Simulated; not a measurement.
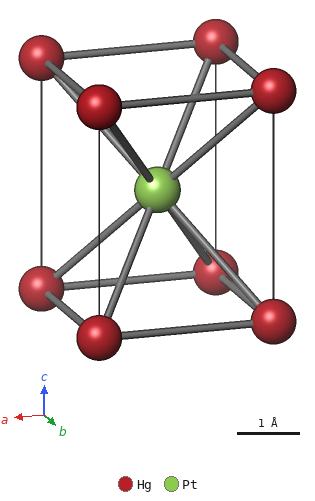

Phonons of solid HgPt, space group P4/mmm (No. 123), at the zone centre. The picture is a ball-and-stick view of the cell of the calculation, seen from a free direction.

Theory: DFT PBEsol, scalar-relativistic, plane waves, PAW.

The input:
```yaml
crystal:
  lattice:
    - [2.9704046051, 0.0, 0.0]
    - [0.0, 2.9704046051, 0.0]
    - [0.0, 0.0, 3.8911719464]
  atoms:
    - { symbol: Hg, position: [0.0, 0.0, 0.0] }
    - { symbol: Pt, position: [0.5, 0.5, 0.5] }
basis:
  ecutwfc: 420
kpoints:
  mp_grid: { grid: [14, 14, 12] }
hamiltonian:
  xc: pbesol
scf:
  occupations: { method: fermi_dirac, width: 0.15 }
output:
  eigenvalues: true
phonons:
  method: dfpt
  eigenvectors: true
```

Command:
```bash
dft run input.yaml --threads 1 --pin off --max-ram 3072MiB --backend cpu --events-out ev --progress --plain --runs-dir out
```

The frequencies depend somewhat on the k-mesh and the smearing.

### List the optical modes.

The calculation's cell holds 2 atoms, so there are 3 optical modes, in 2 levels. The optical modes span E_u + A₂u. No level is unstable.

| level | symmetry | frequency (cm⁻¹) | activity |
| --- | --- | --- | --- |
| 1 | E_u | 101 | infrared-active |
| 2 | A₂u | 151 | infrared-active |

The crystal is a metal, so free carriers screen the infrared response.

The modes drawn as arrows (one member of each degenerate set):

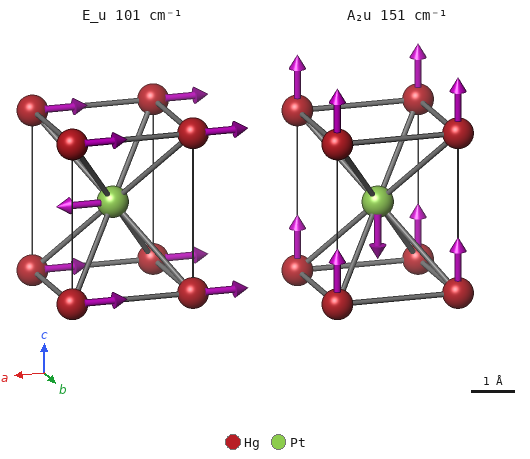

Run time: a run of the PBEsol phonon calculation behind this took 1.8 min of wall time on one thread of Arm Neoverse V2, with a peak memory of 1.1 GiB. The host was shared, and the program was a development build.
